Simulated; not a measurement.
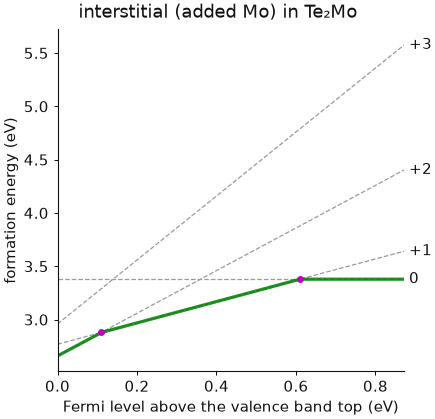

Caption: Formation energy of each charge state against the Fermi level for interstitial (added Mo) in Te₂Mo. The thick line follows the lowest charge state; the axis spans the host's computed gap.

The stable charge changes at 0.11 eV (+2/+1) and 0.61 eV (+1/0) above the valence band top. Of the charges run, the lowest is +2 at the valence band top, +1 at mid-gap and 0 at the conduction band bottom, 0.87 eV higher. With the Fermi level at mid-gap the formation energy is 3.2 eV against the elements' standard states.

Method: charge states of a point defect in a periodic supercell, each relaxed, energies over the elements' standard states with the Fermi level at the host's valence band top, point-charge and potential alignment terms added, no band filling term, levels over that top; plane waves with PAW datasets; energies extrapolated to zero smearing. Level: PBE with D3(BJ), allowed.

```json
{"setting": "host atoms in supercell", "value": "36"}
{"setting": "wave cutoff", "value": "420 eV"}
{"setting": "k mesh", "value": "2×2×2"}
{"setting": "occupations", "value": "Gaussian"}
{"setting": "smearing width", "value": "0.01 eV"}
{"setting": "k shift", "value": "(0.5, 0.5, 0.5) (mesh steps)"}
{"setting": "start displacement", "value": "0.06 Å"}
{"setting": "defect kind", "value": "interstitial"}
{"setting": "added element", "value": "Mo"}
{"setting": "defect place", "value": "(0, 0, 0.5) (fraction of the host cell vector)"}
{"setting": "host gap", "value": "0.872 eV"}
{"setting": "static dielectric xx yy zz", "value": "(19.88, 19.88, 6.57)"}
```

Cell as given: a = 3.495 Å, b = 3.495 Å, c = 7.624 Å, α = 90.00°, β = 90.00°, γ = 120.00°; 3 atoms.

Caveats: a crossing between the sampled k points may be missed; charged cell in a neutralising background; coarse k mesh; potential alignment in doubt; random start near the defect, other minima possible; small supercell; starting moments lost.

Wall time of the runs: PBE+D3(BJ) single point (36 atoms), 38 s on 4 threads of Arm Neoverse V2; PBE+D3(BJ) relaxation (4 runs, 37 atoms), 5 to 18 min each on 4 threads of Intel Xeon 6975P-C (Granite Rapids). Launch command: `dft run input.yaml --threads 4 --pin off --max-ram 10240MiB --backend cpu --events-out ev --progress --plain --runs-dir out`. This isn't a like-for-like benchmark. The machines were shared, so the times are rough. The program was a development build.
